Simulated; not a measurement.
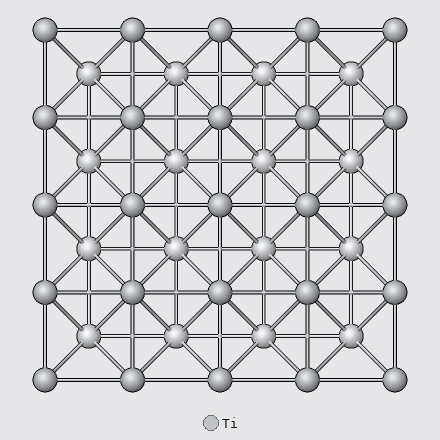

The system is Cl on a Ti(100) slab cut from the Fm-3m phase, its upper half relaxed before the scan (12 atoms of substrate and one adsorbate in a 2 × 2 cell); the picture shows it without the atoms that are moved over the map. Cl is moved over the surface cell; relaxed at each place: the height of the adsorbate's atoms; substrate rigid; the origin of the map has the adsorbate above Ti9. Places are given modulo a cell vector. The map is drawn in real space over the plane of the surface. The grid has 6 × 6 points; 10 points were computed and 26 follow by symmetry. Places are given in fractions of the 1 × 1 surface cell. Energies are in eV, from the lowest grid point. All numbers below come from an electronic-structure code, DFT PBE, scalar-relativistic, plane waves, PAW. Settings: cutoff 420 eV, k-mesh 5×5×1, gaussian smearing 0.1 eV, no spin polarisation.

Range: position of Cl13 along the first surface vector from 0.000 to 0.833; position of Cl13 along the second surface vector from 0.000 to 0.833.

> What will the energy surface look like?

The lowest grid point is at a fourfold hollow over a second-layer Ti atom, (3/6, 3/6) of the cell vectors. No other kind of well shows on this grid. The highest grid point, the top site over a surface Ti atom, (0/6, 0/6) of the cell vectors, lies 0.609 eV above the lowest. On the interpolated surface the easiest way out of the lowest well to its copy in the next cell or period passes a barrier of about 0.31 eV. At the lowest point the adsorbate has 4 Ti at 2.67 Å as nearest neighbours, at the highest 1 Ti at 2.31 Å. Its relaxed height above the top atom is 1.70 Å at the lowest and 2.31 Å at the highest point.

| second ↓, first → | 0/6 | 1/6 | 2/6 | 3/6 | 4/6 | 5/6 |
| --- | --- | --- | --- | --- | --- | --- |
| 5/6 | 0.568 | 0.528 | 0.397 | 0.274 | 0.397 | 0.528 |
| 4/6 | 0.435 | 0.397 | 0.266 | 0.138 | 0.266 | 0.397 |
| 3/6 | 0.311 | 0.274 | 0.138 | 0.000 | 0.138 | 0.274 |
| 2/6 | 0.435 | 0.397 | 0.266 | 0.138 | 0.266 | 0.397 |
| 1/6 | 0.568 | 0.528 | 0.397 | 0.274 | 0.397 | 0.528 |
| 0/6 | 0.609 | 0.568 | 0.435 | 0.311 | 0.435 | 0.568 |

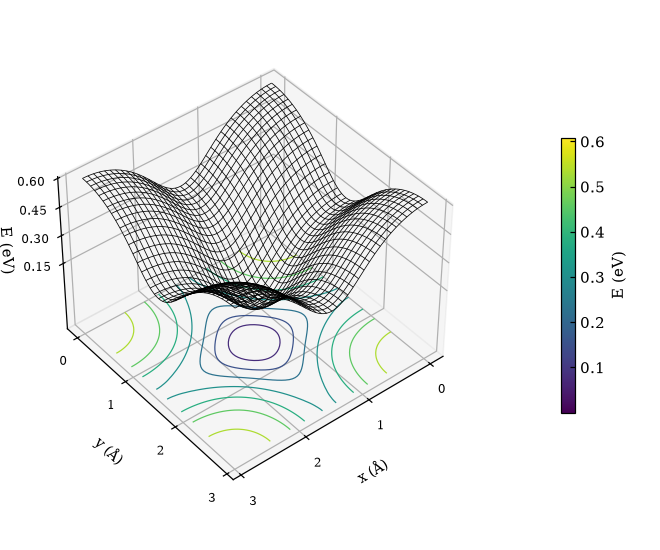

In the figure: a relief with its contours projected below. Between grid points the surface is interpolated.

The whole map (10 points run) took 7.4 min on 4 threads of Arm Neoverse V2 (shared host).

PAW datasets: the set soft_1.
